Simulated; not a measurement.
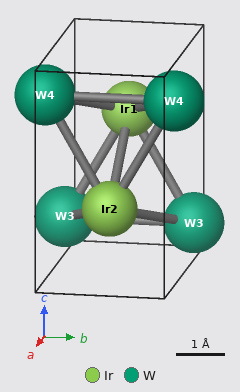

This is the input geometry for a relaxation of solid IrW (set up in Pmma) (coarse preliminary run). The picture is a ball-and-stick view of the cell of the calculation, seen slightly off an axis.

Level of theory: DFT PBE, scalar-relativistic, plane waves, PAW.

The input:
```yaml
crystal:
  lattice:
    - [4.4520010362, 0.0, 0.0]
    - [0.0, 2.7600006425, 0.0]
    - [0.0, 0.0, 4.8110011198]
  atoms:
    - { symbol: Ir, position: [0.25, 0.5, 0.667] }
    - { symbol: Ir, position: [0.75, 0.5, 0.333] }
    - { symbol: W, position: [0.25, 0.0, 0.167] }
    - { symbol: W, position: [0.75, 0.0, 0.833] }
basis:
  ecutwfc: 420
kpoints:
  mp_grid: { grid: [4, 8, 4] }
hamiltonian:
  xc: pbe
scf:
  occupations: { method: gaussian, width: 0.1 }
output:
  forces: true
  stress: true
  eigenvalues: true
relax:
  adjacent_minimum: "off"
  f_tol: 0.05
  max_steps: 80
  cell: { stress_tol: 0.5 }
```

Command:
```bash
dft run input.yaml --threads 4 --pin off --max-ram 10240MiB --backend cpu --events-out ev --progress --plain --runs-dir out
```

> Predict the outcome.

The energy falls by 83.0 meV per cell of the calculation in 2 accepted moves (4 points after the start). Largest force component: 0.75 eV/Å at the start, 0.019 eV/Å at the end. The pressure goes from 8.24 to 0.02 GPa. The line search rejected the trial step at point 1 of the run, counted from 0. The SCF was repeated once at an unchanged geometry on a basis and grid sized afresh for the cell, which shifted the energy by 0.7 meV per cell of the calculation at most. The largest moves relative to the cell, 0.043 Å, are those of Ir1 and Ir2. Ir1 goes along +c. Largest moves by element: Ir 0.043 Å, W 0.032 Å. The volume changes by +2.4 %, with a 4.452 → 4.476 Å (+0.5 %), b 2.760 → 2.787 Å (+1.0 %), c 4.811 → 4.853 Å (+0.9 %). Among the contacts that change: Ir1–Ir2 2.745 → 2.814 Å, W3–W4 2.745 → 2.801 Å, Ir1–W3 2.773 → 2.808 Å, Ir1–Ir1 2.760 → 2.787 Å. The space group stays Pmma (No. 51). The run took 5.9 s on 4 threads of Arm Neoverse V2, with other jobs on the host, peak memory 0.43 GiB.

History of the run:

```tsv
step	E − E(0), meV/atom	largest force component, eV/Å	pressure, GPa	volume, Å³/atom	note
0	0.00	0.7455	8.24	14.779	
1	80.82	1.2454	-14.79	16.006	rejected
2	-20.03	0.0498	-1.56	15.212	
3	-20.57	0.0193	0.04	15.138	
4	-20.74	0.0193	0.02	15.138	same geometry, new basis
```

After the run, drawn alike:

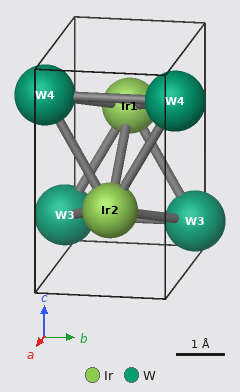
